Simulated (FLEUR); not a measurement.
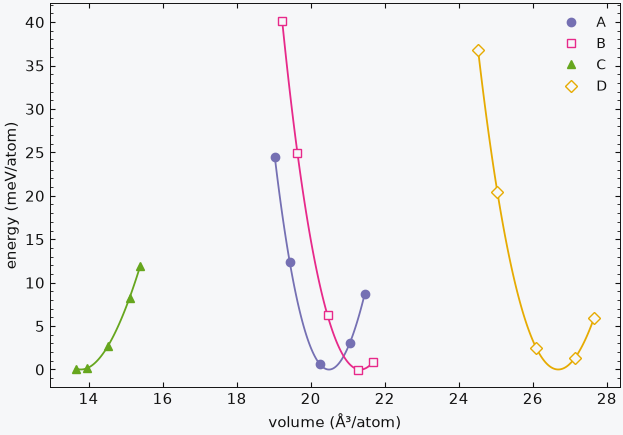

The plot gives the computed energy against volume, with one curve for each compound, for AgCl, MgSe, NaH and PbS (all in space group Fm-3m (No. 225)). The labels are replaced by letters.

Method: all-electron LAPW DFT, no spin polarisation; energies at scaled volumes of the given cell, shape and fractions fixed, counted from the fit's minimum, third-order Birch-Murnaghan fit (FLEUR MaX-R8.1 (later development tree)). Level: r2SCAN.

- occupations: Fermi–Dirac
- smearing width: 0.05 eV
- potentials: all electron

Q: Which letter stands for which compound?

A: A: MgSe; B: AgCl; C: NaH; D: PbS.

Limits of the calculation: spin-orbit coupling left out, heavy elements (PbS).
